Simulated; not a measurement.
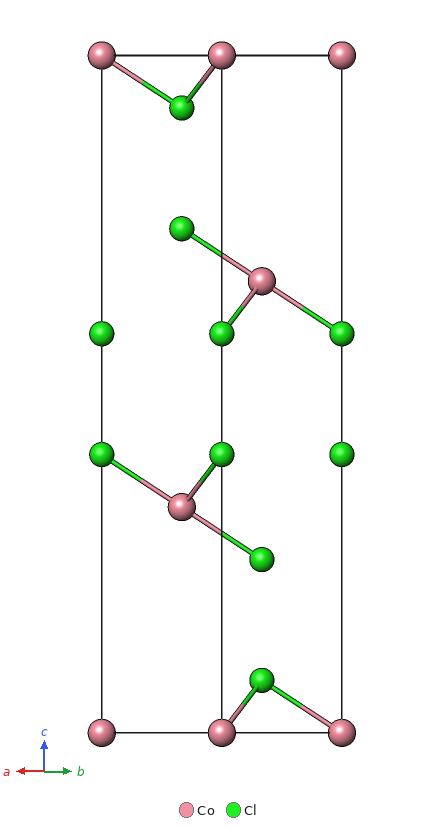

Drawn in the ball-and-stick manner and seen along [110]. The lines enclose the conventional unit cell; boundary atoms appear with their images.

Unit-cell dimensions: a = 3.553 Å, b = 3.553 Å, c = 17.359 Å, α = 90.00°, β = 90.00°, γ = 120.00°.

Treated as bonds: Cl–Co up to 2.96 Å (cut-off distances).

The composition is CoCl2.

> What are the crystal system and the lattice centring?

Rhombohedral (trigonal R) lattice; the crystal system is trigonal.

> How many neighbours does Cl have, and of what kind?

Each Cl has three Co in a trigonal pyramidal arrangement at about 2.5 Å.

> Is the bonded network molecular, chain-like, layered or three-dimensional?

The contacts within bonding distance build CoCl2 layers parallel to (001).

It goes back to a structure as deposited in the Crystallography Open Database. Earlier steps of the study, as a rule a relaxation of our own, may have changed the cell and positions, so they can lie some per cent off the listed ones. It was run through an electronic-structure code as a DFT input.

Cost: a run of the calculation behind this (6 atoms in its input) needed 85 s (wall time) on 4 threads of Arm Neoverse V2, with a peak memory of 1.8 GiB. The host was shared with other jobs. The program was a development build.
